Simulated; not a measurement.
## BN: a failed or faulty run and its cure

System: BN (Cc, 8 atoms in the cell, total charge +10).
Method of the first run: DFT, PBE, plane waves, PAW, no spin polarisation.

The structure derives from a Materials Project entry. Some settings of this run were made unusual or wrong on purpose. Text and figures count atoms from 1; the logs count them from 0 in places.

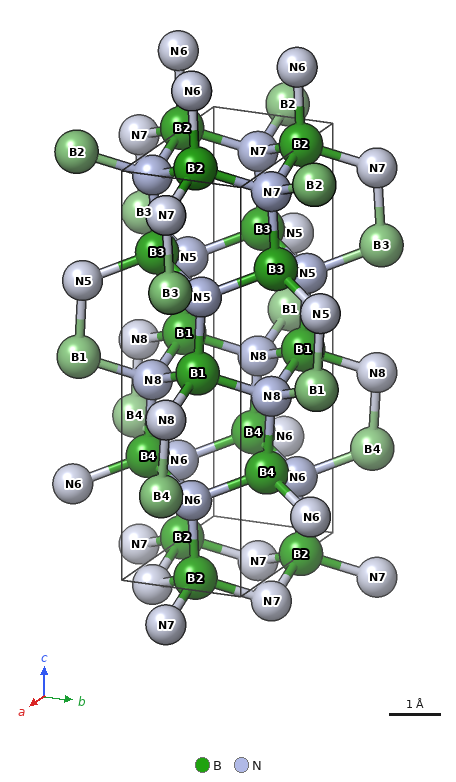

Fig. 1: The structure (ball-and-stick view of the cell 2 times as large as that of the calculation, set on its symmetry axes, seen at an oblique angle; neighbours outside the cell are drawn fainter; atoms are numbered from 1 in the order of the input). Near neighbours in the crystal (not all of them lie inside the picture): B has 4 N at 1.55 to 1.59 Å; N has 4 B at 1.55 to 1.59 Å.

Input file, the first run:
```yaml
crystal:
  lattice:
    - [2.554580096, 0.0, 0.0]
    - [-1.277290048, 2.2123312591, 0.0]
    - [0.0, 0.0, 8.4490290704]
  atoms:
    - { symbol: B, position: [0.6575659785, 0.3333333333, 0.4999029273] }
    - { symbol: B, position: [0.6757673548, 0.3333333333, 0.9999029273] }
    - { symbol: B, position: [0.2945341764, 0.6666666667, 0.2499029273] }
    - { symbol: B, position: [0.3721324903, 0.6666666667, 0.7499029273] }
    - { symbol: "N", position: [0.6255640212, 0.3333333333, 0.3125970727] }
    - { symbol: "N", position: [0.7077693121, 0.3333333333, 0.8125970727] }
    - { symbol: "N", position: [0.3333333333, 0.6666666667, 0.0625970727] }
    - { symbol: "N", position: [0.3333333333, 0.6666666667, 0.5625970727] }
basis:
  ecutwfc: 420
kpoints:
  mp_grid: { grid: [12, 12, 4] }
hamiltonian:
  xc: pbe
scf:
  occupations: { method: gaussian, width: 0.05 }
  max_iter: 75
output:
  forces: true
  eigenvalues: true
  stress: true
total_charge: 10
```

Command:
```bash
dft run input.yaml --threads 2 --pin off --max-ram 5120MiB --backend cpu --events-out ev --progress --plain --runs-dir out
```

Hardware: 2 threads of AMD EPYC (Zen 5), 32 GiB of memory available, shared host.

Output, shortened to warnings, some set-up lines, iterations and results (the first run):
```
Basis set: ecut = 420 eV, 947 PW (Γ), exchange–correlation on 36×36×120 points (8 copies of the dense FFT grid, shifted against one another)
Symmetry: 2 space group operations
k-points: 164 of 576 (time reversal used)
Initial density: superposition of atomic densities (neutral atoms scaled as one to the charged cell's electrons: chi_scale 0, normalization atom), corrected by the library's trained network
[...]
SCF iter   1: F=—  HF=-2248.472936 eV  |F-HF|=—  |Δ(HF+E_count)|=         —  Δρ=1.84e-1  dr2=1.18e1  ethr=1.77e-3  ⟨swp⟩=6.2  Hψ=17444  notcnv=0  defer=3
SCF iter   2: F=—  HF=-2245.910837 eV  |F-HF|=—  |Δ(HF+E_count)|=    2.56e0  Δρ=7.31e-2  dr2=2.05e0  ethr=1.77e-3  ⟨swp⟩=3.2  Hψ=8121  notcnv=0  defer=394
SCF iter   3: F=—  HF=-2245.682990 eV  |F-HF|=—  |Δ(HF+E_count)|=   2.28e-1  Δρ=5.17e-3  dr2=5.52e-3  ethr=1.77e-3  ⟨swp⟩=3.0  Hψ=6310  notcnv=0  defer=394
SCF iter   4: F=—  HF=-2245.701426 eV  |F-HF|=—  |Δ(HF+E_count)|=   1.84e-2  Δρ=8.12e-4  dr2=2.67e-4  ethr=2.51e-5  ⟨swp⟩=2.1  Hψ=5375  notcnv=0  defer=396
SCF iter   5: F=—  HF=-2245.701411 eV  |F-HF|=—  |Δ(HF+E_count)|=   1.56e-5  Δρ=1.38e-4  dr2=6.71e-6  ethr=1.21e-6  ⟨swp⟩=2.0  Hψ=4467  notcnv=0  defer=396
SCF iter   6: F=—  HF=-2245.701456 eV  |F-HF|=—  |Δ(HF+E_count)|=   4.55e-5  Δρ=5.71e-5  dr2=1.86e-6  ethr=3.05e-8  ⟨swp⟩=2.2  Hψ=4254  notcnv=0  defer=396
SCF iter   7: F=—  HF=-2245.701456 eV  |F-HF|=—  |Δ(HF+E_count)|=   1.75e-7  Δρ=2.56e-5  dr2=1.95e-7  ethr=8.47e-9  ⟨swp⟩=2.0  Hψ=3855  notcnv=0  defer=396
SCF iter   8: F=-2245.701456 eV  HF=-2245.701456 eV  |F-HF|=5.70e-9  |Δ(HF+E_count)|=   2.45e-8  Δρ=5.91e-6  dr2=1.20e-8  ethr=4.55e-10  ⟨swp⟩=12.2  Hψ=17706  notcnv=0
SCF 1 converged in 8 iterations: F = -2245.701456 eV  dr2 = 1.20e-8
SCF converged after 8 iterations
Free energy (F): -2245.701456 eV
Harris-Foulkes:  -2245.701456 eV  (|F-HF|=5.70e-9)
Internal energy: -2245.692538 eV  (E = F + TS)
E sigma→0 (E₀):  -2245.696997 eV
Entropy (-TS):   -0.008918 eV (-1.115 meV/atom)
Fermi energy:    5.638018 eV
--- Per-component energies (eV) ---
  E_band       = -3.590572
  E_kinetic    = 477.342356
  E_local      = -574.480000  (includes V_loc(G=0)·N_el)
  E_nonlocal   = 201.394376
  E_hartree    = 129.731250
  E_xc         = -249.132579
  E_vxc        = -302.077368  (∫ρ·V_xc dr)
  E_paw        = -803.613036  (= ΣΔE_a)
  E_vpaw       = -65.232289  (= ΣTr[D̂ρ^β])
  E_aug_tail   = 0.000265  (compensation charges beyond the density's cutoff)
  E_ewald      = -1426.935170
  E_smearing   = -0.008918  (= −TS)
  E_closure    = 0.000000  (closes the sum)
  E_deformation_potential = 205.607174  (in the stress; not in F)
  Σ components = -2245.701456   (vs F -2245.701456, Δ=0.00e0)
--- Forces (eV/Å), atoms counted from 1 ---
  atom   1  B      0.63270097    -0.01006249     0.12277923
  atom   2  B     -0.63270097    -0.01006249     0.12277923
  atom   3  B     -0.40482796     0.00648210     0.13066774
  atom   4  B      0.40482796     0.00648210     0.13066774
  atom   5  N     -0.50971661     0.02811568    -0.09944576
  atom   6  N      0.50971661     0.02811568    -0.09944576
  atom   7  N      0.68467122    -0.02452724    -0.15404827
  atom   8  N     -0.68467122    -0.02452724    -0.15404827
  max |Σ_I F_I| component: 9.41e-5 eV/Å
--- Stress (GPa, compression-positive) ---
      234.464496      -0.000000       0.000000
       -0.000000     233.948614      -0.187188
        0.000000      -0.187188     225.720016
  P = ⅓ Tr σ = 231.3777 GPa (2313.777 kbar)
```

### What went wrong, and how is the input to be mended?

This input holds a deliberate fault: a charge that the system can't hold (`total_charge`). So large a charge makes the cell unphysical, and its energy depends on the uniform background. The program still converged; that alone doesn't make its numbers results for the intended system.

A run of the same system that converges differs from this input as follows (lines with − go, lines with + come):
```diff
-  max_iter: 75
-total_charge: 10
```

Output, shortened to warnings, some set-up lines, iterations and results (the second run):
```
Basis set: ecut = 420 eV, 947 PW (Γ), exchange–correlation on 36×36×120 points (8 copies of the dense FFT grid, shifted against one another)
Symmetry: 2 space group operations
k-points: 164 of 576 (time reversal used)
Initial density: superposition of atomic densities (neutral atoms: chi_scale 0, normalization atom), corrected by the library's trained network
[...]
SCF iter   1: F=—  HF=-2168.851703 eV  |F-HF|=—  |Δ(HF+E_count)|=         —  Δρ=2.95e-3  dr2=2.18e-3  ethr=1.77e-3  ⟨swp⟩=5.8  Hψ=18866  notcnv=0  defer=23
SCF iter   2: F=—  HF=-2168.852436 eV  |F-HF|=—  |Δ(HF+E_count)|=   7.33e-4  Δρ=9.80e-4  dr2=1.49e-4  ethr=6.81e-6  ⟨swp⟩=2.7  Hψ=7675  notcnv=0  defer=75
SCF iter   3: F=—  HF=-2168.852722 eV  |F-HF|=—  |Δ(HF+E_count)|=   2.86e-4  Δρ=3.17e-4  dr2=1.36e-5  ethr=4.66e-7  ⟨swp⟩=3.0  Hψ=6469  notcnv=0  defer=17
SCF iter   4: F=—  HF=-2168.852776 eV  |F-HF|=—  |Δ(HF+E_count)|=   5.36e-5  Δρ=2.87e-5  dr2=1.67e-7  ethr=4.26e-8  ⟨swp⟩=2.1  Hψ=5795  notcnv=0  defer=17
SCF iter   5: F=-2168.852776 eV  HF=-2168.852776 eV  |F-HF|=1.45e-9  |Δ(HF+E_count)|=   3.92e-7  Δρ=3.79e-6  dr2=5.27e-9  ethr=5.22e-10  ⟨swp⟩=2.0  Hψ=5984  notcnv=0  defer=17
SCF iter   6: F=-2168.852776 eV  HF=-2168.852776 eV  |F-HF|=5.36e-10  |Δ(HF+E_count)|=   3.77e-9  Δρ=1.23e-6  dr2=1.03e-9  ethr=1.65e-11  ⟨swp⟩=5.0  Hψ=13492  notcnv=0
SCF 1 converged in 6 iterations: F = -2168.852776 eV  dr2 = 1.03e-9
SCF converged after 6 iterations
Free energy (F): -2168.852776 eV
Harris-Foulkes:  -2168.852776 eV  (|F-HF|=5.36e-10)
Internal energy: -2168.852776 eV  (E = F + TS)
E sigma→0 (E₀):  -2168.852776 eV
Fermi energy:    13.777127 eV
--- Per-component energies (eV) ---
  E_band       = 102.307335
  E_kinetic    = 740.198135
  E_local      = -708.544701  (includes V_loc(G=0)·N_el)
  E_nonlocal   = 226.097206
  E_hartree    = 199.146303
  E_xc         = -373.258666
  E_vxc        = -464.235385  (∫ρ·V_xc dr)
  E_paw        = -825.556289  (= ΣΔE_a)
  E_vpaw       = -89.500986  (= ΣTr[D̂ρ^β])
  E_aug_tail   = 0.000407  (compensation charges beyond the density's cutoff)
  E_ewald      = -1426.935170
  E_smearing   = -0.000000  (= −TS)
  E_closure    = -0.000000  (closes the sum)
  Σ components = -2168.852776   (vs F -2168.852776, Δ=0.00e0)
--- Forces (eV/Å), atoms counted from 1 ---
  atom   1  B      0.10612841    -0.02692367    -0.01305575
  atom   2  B     -0.10612841    -0.02692367    -0.01305575
  atom   3  B      0.45181369     0.01301583     0.00603846
  atom   4  B     -0.45181369     0.01301583     0.00603846
  atom   5  N      0.62488819    -0.02611889    -0.00922114
  atom   6  N     -0.62488819    -0.02611889    -0.00922114
  atom   7  N     -0.00000671     0.04002675     0.01623976
  atom   8  N      0.00000671     0.04002675     0.01623976
  max |Σ_I F_I| component: 2.64e-6 eV/Å
--- Stress (GPa, compression-positive) ---
       -0.513775       0.000000      -0.000000
        0.000000       0.205007       0.239478
       -0.000000       0.239478       0.437784
  P = ⅓ Tr σ = 0.0430 GPa (0.430 kbar)
```

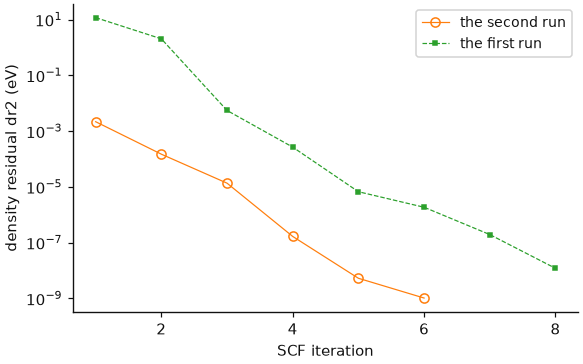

Fig. 2: Convergence of the two runs: density residual dr2 against the SCF iteration. The second run takes 6 iterations in all, and the first run takes 8.

The two runs side by side:

| quantity | the first run | the second run |
| --- | --- | --- |
| outcome | converged | converged |
| free energy per atom (eV) | −280.7127 | −271.1066 |
| energy per atom, smearing taken to zero (eV) | −280.7121 | −271.1066 |
| gap on the mesh (eV) | 0.00 | 5.20 |
| pressure (GPa) | 231.38 | 0.04 |
| largest force (eV/Å) | 0.702 | 0.626 |
| SCF iterations | 8 | 6 |
| irreducible k-points | 164 | 164 |
| plane waves at Γ | 947 | 947 |
| wall time (shared host) | 3.2 s | 2.6 s |

The total energies belong to different systems, so their difference says nothing on which is more stable or more accurate. A gap of 5.20 eV opens on the mesh, where the first run has none. The pressure goes from 231.38 to 0.04 GPa. The largest force goes from 0.702 to 0.626 eV/Å. A charged cell is computed with a uniform neutralising background, so its energy and pressure depend on the cell and aren't those of a real crystal. The SCF takes 6 iterations against 8.
